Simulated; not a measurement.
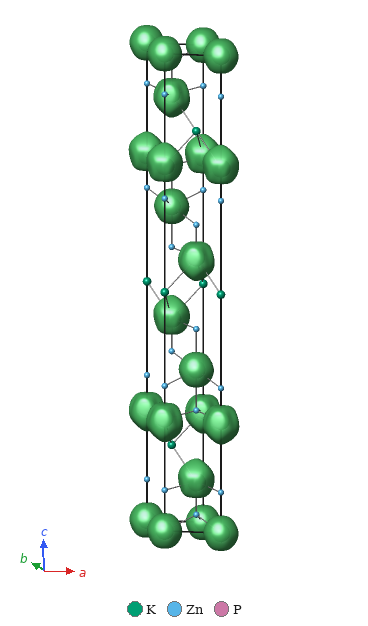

The picture shows: KZn₄P₃. Isosurface of the electron localisation function at 0.65 (green), seen slightly off an axis. Only the valence region is drawn (cores and ρ < 0.01 e/Å³ removed). Sticks mark near contacts.

Space group R-3m.

Computed with an electronic-structure code, DFT PBEsol, scalar-relativistic, plane waves, PAW.

Core electrons are frozen (PAW), and the valence fields are smoothed inside the atomic spheres.

Input

```
crystal:
  lattice:
    - [2.02270018, 1.1678064934, 11.39467]
    - [-2.02270018, 1.1678064934, 11.39467]
    - [0.0, -2.3356129869, 11.39467]
  atoms:
    - { symbol: K, position: [0.5, 0.5, 0.5] }
    - { symbol: Zn, position: [0.30324, 0.30324, 0.30324] }
    - { symbol: Zn, position: [0.69676, 0.69676, 0.69676] }
    - { symbol: Zn, position: [0.08656, 0.08656, 0.08656] }
    - { symbol: Zn, position: [0.91344, 0.91344, 0.91344] }
    - { symbol: P, position: [0.23407, 0.23407, 0.23407] }
    - { symbol: P, position: [0.76593, 0.76593, 0.76593] }
    - { symbol: P, position: [0.0, 0.0, 0.0] }
basis:
  ecutwfc: 420
kpoints:
  mp_grid: { grid: [12, 12, 12] }
hamiltonian:
  xc: pbesol
scf:
  occupations: { method: gaussian, width: 0.02 }
output:
  forces: true
  stress: true
  eigenvalues: true
  write_density: true
  write_potential: true
  elf: true
  volumetric_format: npy
relax:
  adjacent_minimum: "off"
  f_tol: 0.005
  max_steps: 80
  cell: { stress_tol: 0.05 }
```

Command:

```sh
dft run input.yaml --threads 4 --pin off --max-ram 9216MiB --backend cpu --events-out ev --progress --plain --runs-dir out
```

Below, planes, directions and counts refer to the conventional cell (a = 3.99 Å, b = 3.99 Å, c = 33.79 Å, α = 90.00°, β = 90.00°, γ = 120.00°).

The fields are those of the relaxed geometry.

What do the ELF domains correspond to?

At this value the surface marks out nine regions wrapped around P (the valence shell of each), counted in one cell of 24 atoms. Any copies at cell faces, edges or corners count once. Along the contacts the grid gives the following. Zn–P (2.34 Å): the ELF peaks at about 0.80 in the valence shell of P, 0.8 Å from its nucleus, and is about 0.55 at the midpoint. K–P (3.25 Å): the ELF peaks at about 0.85 in the valence shell of P, 0.9 Å from its nucleus, and drops to about 0.05 between the two atoms: no shared electron pair shows on this line.

The PBEsol cell relaxation behind this (8 atoms in its input) took 80 s of wall time on 4 threads (processor not recorded). The program was a development build.
